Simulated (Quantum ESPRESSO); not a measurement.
# A series of single points on Cu

System: Cu (Fm-3m, 1 atom in the cell).
Method: Kohn-Sham DFT of a periodic cell, r2SCAN with rVV10, SG15 PBE 1.2, no spin polarisation (Quantum ESPRESSO 7.5).

The 7 runs differ only in the geometry, by an even scaling of the cell at fixed fractional positions. The structure derives from an entry of the Crystallography Open Database.

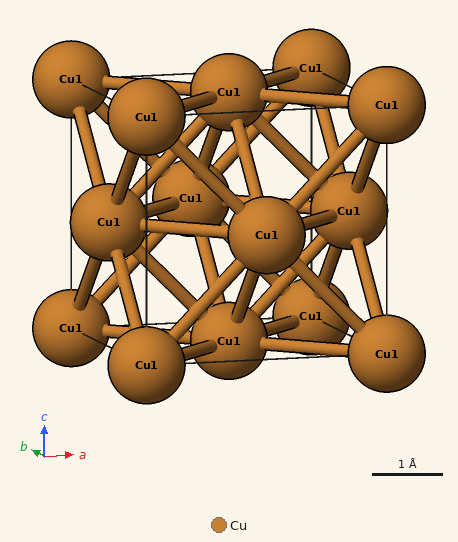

Figure 1. The structure of run 4 (ball-and-stick view of the cell 4 times as large as that of the calculation, set on its symmetry axes, seen slightly off an axis; atoms are numbered from 1 in the order of the input).

## Input of run 4
```
&CONTROL
  calculation = 'scf'
  prefix = 'pwscf'
  outdir = './tmp'
  pseudo_dir = './pseudo'
  tprnfor = .true.
  tstress = .true.
  disk_io = 'nowf'
/
&SYSTEM
  ibrav = 0
  nat = 1
  ntyp = 1
  ecutwfc = 88
  nbnd = 16
  input_dft = 'XC-000I-000I-000I-000I-497L-498L-vv10'
  occupations = 'smearing'
  smearing = 'fd'
  degauss = 0.00367493
  nosym = .true.
  nr1 = 32
  nr2 = 32
  nr3 = 32
/
&ELECTRONS
  conv_thr = 1d-08
  electron_maxstep = 120
  mixing_beta = 0.5
/
ATOMIC_SPECIES
Cu    63.5460 Cu_ONCV_PBE-1.2.upf
CELL_PARAMETERS angstrom
   0.0000000000    1.8075000000    1.8075000000
   1.8075000000    0.0000000000    1.8075000000
   1.8075000000    1.8075000000    0.0000000000
ATOMIC_POSITIONS crystal
Cu     0.0000000000    0.0000000000    0.0000000000
K_POINTS automatic
10 10 10 0 0 0
```

Command:
```bash
OMP_NUM_THREADS=1 mpirun -n 2 pw.x -nk 2 -in pw.in > pw.out
```

Lattice vectors (Å) and fractional positions of run 4:
```
   0.000000    1.807500    1.807500
   1.807500    0.000000    1.807500
   1.807500    1.807500    0.000000
Cu  0.000000  0.000000  0.000000
```

Run 3 differs from it as follows:
```diff
-   0.0000000000    1.8075000000    1.8075000000
-   1.8075000000    0.0000000000    1.8075000000
-   1.8075000000    1.8075000000    0.0000000000
+   0.0000000000    1.7953687620    1.7953687620
+   1.7953687620    0.0000000000    1.7953687620
+   1.7953687620    1.7953687620    0.0000000000
```

## Results, with one run withheld

```csv
run,volume per atom (Å³),"free energy per atom, from the lowest run given (meV)",pressure (GPa)
1,11.102,4.12,4.51
2,11.338,0.00,0.86
3,11.574,?,?
4,11.810,6.37,−5.20
5,12.047,15.70,−7.71
6,12.283,28.51,−9.91
7,12.519,44.35,−11.84
```

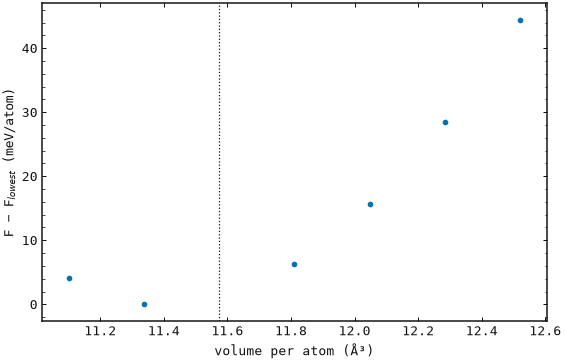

Figure 2. Free energy per atom of the runs given; the dotted line marks run 3.

Estimate the energy of run 3 from the others.

A cubic polynomial in V^(−2/3) (the Birch–Murnaghan form), fitted to the 6 runs given, misses them by at most 0.02 meV per atom. With x = V^(−2/3) − 0.19259 Å⁻², it reads F = 7.052 − 3045.4 x + 3.1515e+05 x² + 8.9338e+05 x³ (meV per atom). At run 3 it gives 0.95 meV per atom, and the run itself gives 0.94. The slope of the fit gives a pressure −dF/dV of −2.21 GPa there, and the run prints −2.37 GPa. The two needn't agree exactly: the fit is approximate, and the printed stress is taken on a finite basis. The fit has its minimum at 11.408 Å³ per atom, where V d²F/dV² gives 159 GPa: the bulk modulus at this level, since symmetry fixes the shape and the positions.

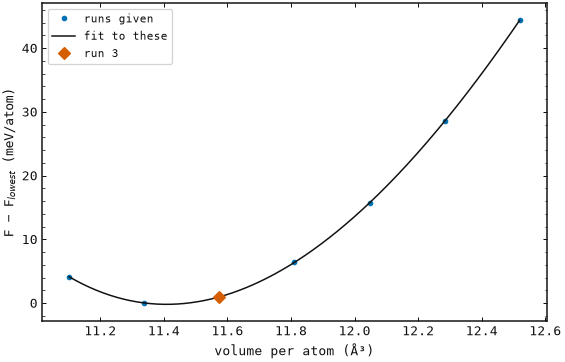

Figure 3. The fit and the withheld run.

## Some lines of the output (run 3)
```
[...]
     total energy              =    -365.18899054 Ry
     total energy              =    -365.21501146 Ry
     total energy              =    -365.21745582 Ry
     total energy              =    -365.21780300 Ry
     total energy              =    -365.21784786 Ry
     total energy              =    -365.21785026 Ry
     total energy              =    -365.21785054 Ry
     total energy              =    -365.21785059 Ry
     total energy              =    -365.21785060 Ry
     the Fermi energy is    17.6758 ev
!    total energy              =    -365.21785060 Ry
     The total energy is F=E-TS. E is the sum of the following terms:
     Computing stress (Cartesian axis) and pressure
          total   stress  (Ry/bohr**3)                   (kbar)     P=      -23.67
```

Notes: Further notes kept with the run: potentials made for another functional; rVV10 parameter b fitted to another functional. Points of doubt noted for this run: coarse mesh; potentials made for another functional; rvv10 parameter b fitted to another functional.

Time and hardware: 7 timed runs behind this took 2.2 to 2.5 min of wall time each (median 2.4 min), on 2 MPI ranks of Arm Neoverse V2. The hosts were shared, so the times are rough.
